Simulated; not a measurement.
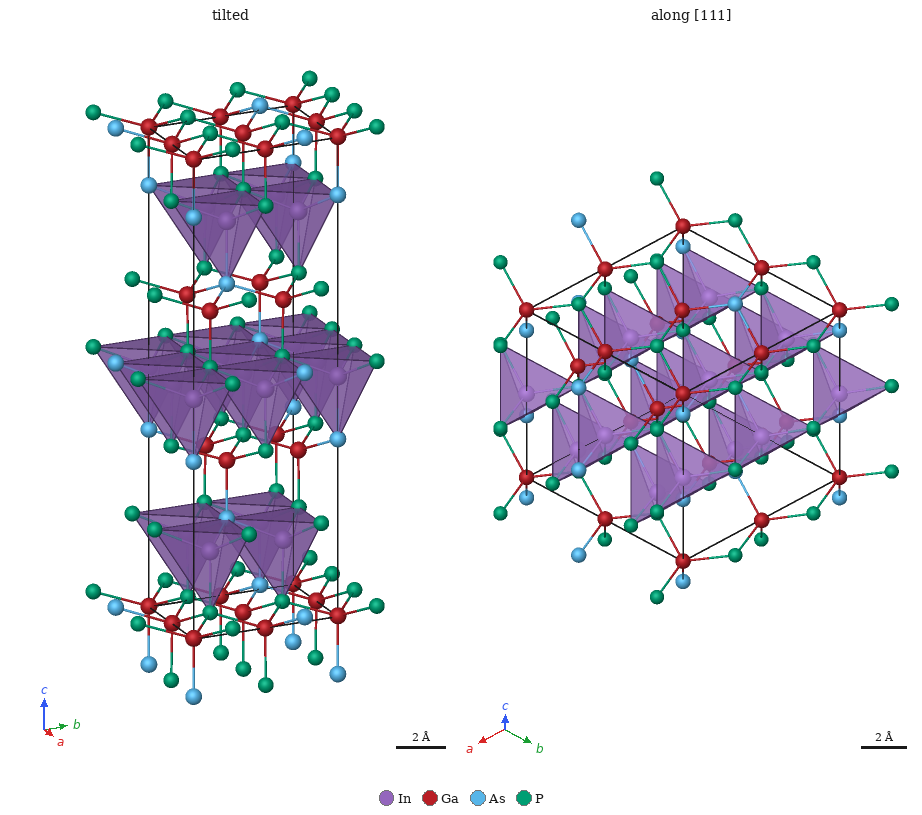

Polyhedral representation of a periodic structure, projected slightly off an axis and along [111]. Lines trace the edges of the conventional unit cell. Some neighbours outside the box are added. Cell: a = 8.073 Å, b = 8.073 Å, c = 19.866 Å, α = 90.00°, β = 90.00°, γ = 120.00°.

- It has the composition In$_{2}$Ga$_{2}$AsP$_{3}$.
- The lattice is rhombohedral (trigonal R) and the space group R3m (No. 160).
- It has 48 atoms to the cell (12 In, 12 Ga, 6 As, 18 P).
- Each In atom has three P and one As in a tetrahedral arrangement (about 2.5 Å to P, 2.6 Å to As) around it. The neighbours of Ga are three P and one As in a tetrahedral arrangement (about 2.4 Å to P, 2.4 to 2.5 Å to As). As takes two kinds of site: 3a with three In and one Ga in a tetrahedral arrangement (about 2.6 Å to In, 2.4 Å to Ga); 3a with three Ga and one In in a tetrahedral arrangement (about 2.5 Å to Ga, 2.6 Å to In). P takes two kinds of site: 9b with three In and one Ga in a distorted tetrahedral arrangement (about 2.5 Å to In, 2.4 Å to Ga); 9b with three Ga and one In in a tetrahedral arrangement (about 2.4 Å to Ga, 2.6 Å to In).
- The bonds build a three-dimensional framework.

It goes back to a structure listed in the Materials Project, with elements exchanged, so it need not be a known form of the compound. The final geometry of a relaxation with the program, DFT PBEsol, scalar-relativistic, plane waves, PAW is shown.

Run time: a run of the PBEsol cell relaxation behind this (16 atoms in its input) took 2.7 min on 2 threads of Intel Xeon 6975P-C (Granite Rapids), with a peak memory of 1.4 GiB. Launch command: `dft run input.yaml --threads 2 --pin off --max-ram 5120MiB --backend cpu --events-out ev --progress --plain --runs-dir out`. The host was shared, so the time is rough. The program was a development build.
